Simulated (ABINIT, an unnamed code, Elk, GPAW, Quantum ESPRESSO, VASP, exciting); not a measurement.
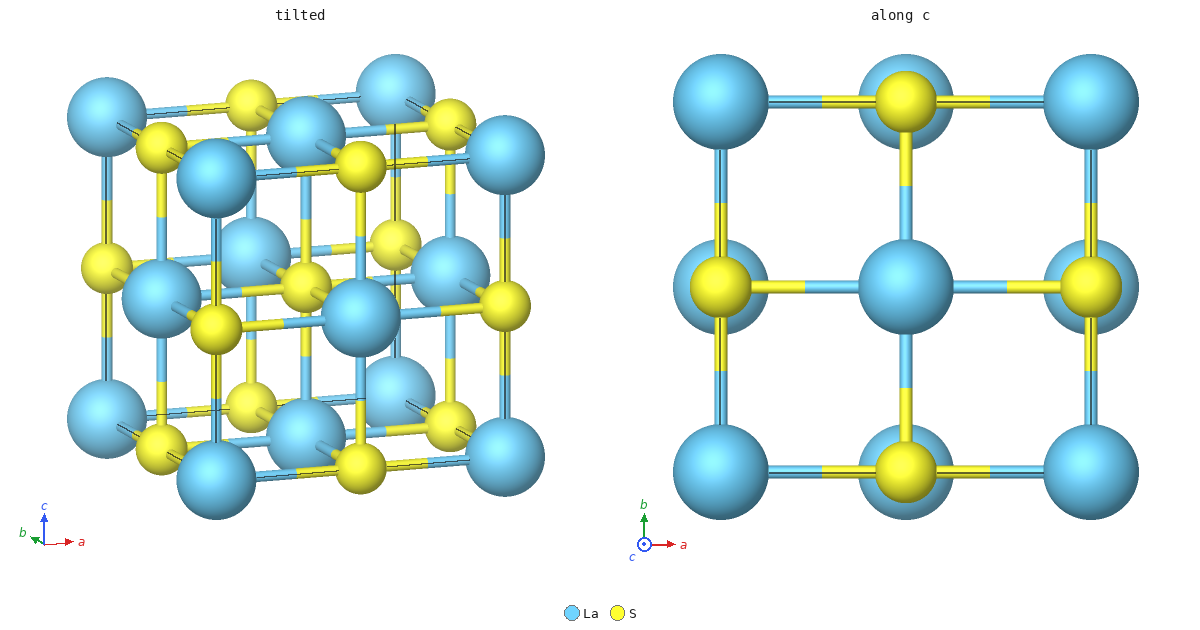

LaS, rock salt (NaCl type), space group Fm-3m (No. 225), a = 5.854 Å, b = 5.854 Å, c = 5.854 Å, α = 90.00°, β = 90.00°, γ = 90.00° (25.08 Å³/atom). An orthographic ball-and-stick view of the structure, slightly off an axis and along the c axis. Thin lines show the conventional unit cell, with boundary atoms drawn in all their periodic places. The cell is a structure as deposited in the Crystallography Open Database.

The cell was scaled uniformly, at fixed shape and fractional positions, in eight programs or potential sets. Alike in all runs: functional PBE; k mesh 8 × 8 × 8 on the run's cell of 2 atoms; occupations fermi-dirac, width 0.05 eV; no spin polarisation; no spin-orbit coupling.

Energies from Elk (all-electron):

| volume (Å³/atom) | E − E(lowest point) (meV/atom) |
| --- | --- |
| 23.572 | 40.72 |
| 24.074 | 21.17 |
| 24.575 | 8.32 |
| 25.077 | 1.47 |
| 25.578 | 0.00 |
| 26.080 | 3.36 |
| 26.581 | 11.05 |

> What equilibrium volume and bulk modulus do these points give?

V0 = 25.47 Å³/atom (a0 = 5.885 Å), B0 = 80.0 GPa and B0′ = 4.5. V0 lies 1.6 % above the volume of the cell as given.

The same fit in all programs:

| program | V0 (Å³/atom) | a0 (Å) | B0 (GPa) | B0′ |
| --- | --- | --- | --- | --- |
| Elk (all-electron) | 25.47 | 5.885 | 80.0 | 4.5 |
| unnamed-code LAPW (all-electron) | 25.47 | 5.884 | 80.0 | 4.5 |
| exciting (all-electron) | 25.48 | 5.885 | 81.2 | 4.0 |
| VASP (PBE potentials, release 64 La, S) | 25.41 | 5.880 | 80.3 | 4.5 |
| ABINIT (JTH PAW PBE v2.0) | ? | ? | ? | ? |
| GPAW (PAW data 1.2.1) | 25.50 | 5.887 | 80.2 | 4.6 |
| Quantum ESPRESSO (SSSP 1.3 efficiency) | 25.50 | 5.887 | 80.2 | 4.5 |
| unnamed code (unnamed-code PAW soft_1) | 25.46 | 5.884 | 80.1 | 4.5 |

> Estimate the row of ABINIT (JTH PAW PBE v2.0).

V0 = 25.54 Å³/atom, a0 = 5.890 Å, B0 = 80.0 GPa and B0′ = 4.6. The other rows span 25.41 to 25.50 Å³/atom and 80.0 to 81.2 GPa.

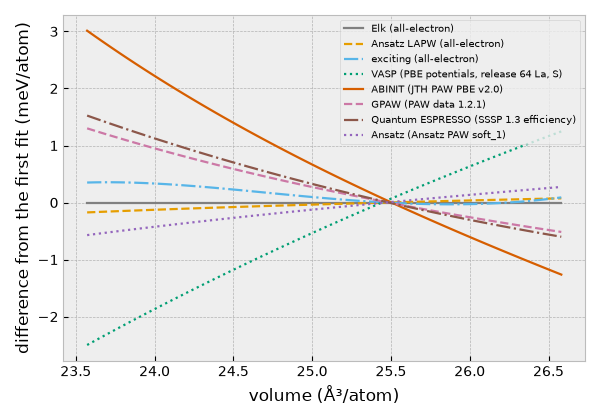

Each fitted curve, counted from its own minimum, less that of Elk (all-electron). With one functional throughout, the spread comes from potentials, basis sets and numerical settings; B0′ is uncertain by a few tenths over so narrow a range.

Notes on single rows: GPAW (PAW data 1.2.1): one-centre terms of the f shell are cut off.

Wall-clock times with 2 atoms in the input: PBE equation of state in the unnamed code (2 runs), 12 to 24 s each on 1 to 2 threads. The hosts were shared with other jobs. The unnamed code was a development build. The version of Quantum ESPRESSO was 7.5.
